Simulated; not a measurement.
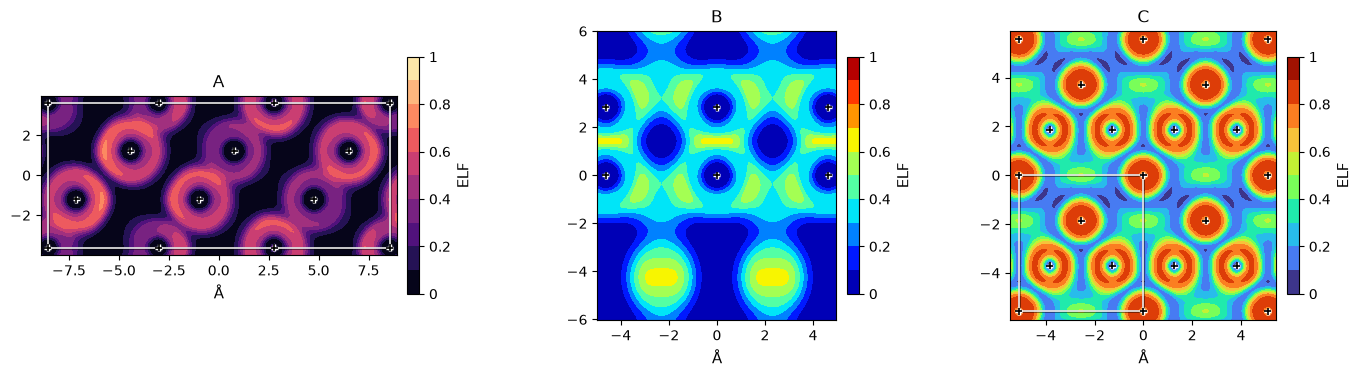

The ELF of 3 systems, each on a plane through atoms (crosses mark nuclei in the plane).

The calculation used DFT PBEsol, scalar-relativistic, plane waves, PAW.

System 1: Ge2Sb2Te5, the (110) plane of the conventional cell. Space group P-3m1; a cell that goes back to a database of computed crystals (as listed there, or changed since), not necessarily the ambient phase.

```
Ge Sb Te
1.0
     4.20173    0.00000    0.00000
    -2.10087    3.63881    0.00000
     0.00000    0.00000   17.10608
Ge Sb Te
2 2 5
Direct
  0.00000 0.00000 0.33811
  0.00000 0.00000 0.66189
  0.33333 0.66667 0.11669
  0.66667 0.33333 0.88331
  0.00000 0.00000 0.00000
  0.33333 0.66667 0.78106
  0.66667 0.33333 0.21894
  0.33333 0.66667 0.42068
  0.66667 0.33333 0.57932
```

System 2: HfN, the (110) plane of the conventional cell. Space group P6₃/mmc; a cell that goes back to a database of computed crystals (as listed there, or changed since), not necessarily the ambient phase.

System 3: Sn, the (100) plane of the calculation cell. Space group Fd-3m.

```
CELL_PARAMETERS angstrom
3.27078 -3.27078 0.00000
3.27078 0.00000 -3.27078
6.54156 6.54156 6.54156
ATOMIC_POSITIONS crystal
Sn 0.66667 0.66667 0.83333
Sn 0.00000 0.00000 0.50000
Sn 0.33333 0.33333 0.16667
Sn 0.66667 0.66667 0.08333
Sn 0.00000 0.00000 0.75000
Sn 0.33333 0.33333 0.41667
```

Match each panel to its system.

Panel A is system 1, Ge2Sb2Te5: the plane holds Ge, Sb and Te. Ge–Te (2.81 Å): the ELF peaks at about 0.70 in the valence shell of Te, 1.3 Å from its nucleus, and is about 0.70 at the midpoint. Panel B is system 3, Sn: the plane holds Sn. Sn–Sn (2.83 Å): the ELF peaks at about 0.65 between the atoms. Panel C is system 2, HfN: the plane holds Hf and N. Hf–N (2.25 Å): the ELF peaks at about 0.80 in the valence shell of N, 0.6 Å from its nucleus, and is about 0.20 at the midpoint; no shared electron pair shows on this line.

Wall-clock times: PBEsol single point (2 runs, 4 to 6 atoms), 27 to 39 s each on 1 to 2 threads of Intel Xeon Platinum 8375C (Ice Lake); PBEsol cell relaxation (9 atoms), 99 s on 2 threads of Arm Neoverse V2. Launch command of the longest: `dft run input.yaml --threads 2 --pin off --max-ram 5120MiB --backend cpu --events-out ev --progress --plain --runs-dir out`. This isn't a like-for-like benchmark. The hosts were shared, so the times are rough. The program was a development build.
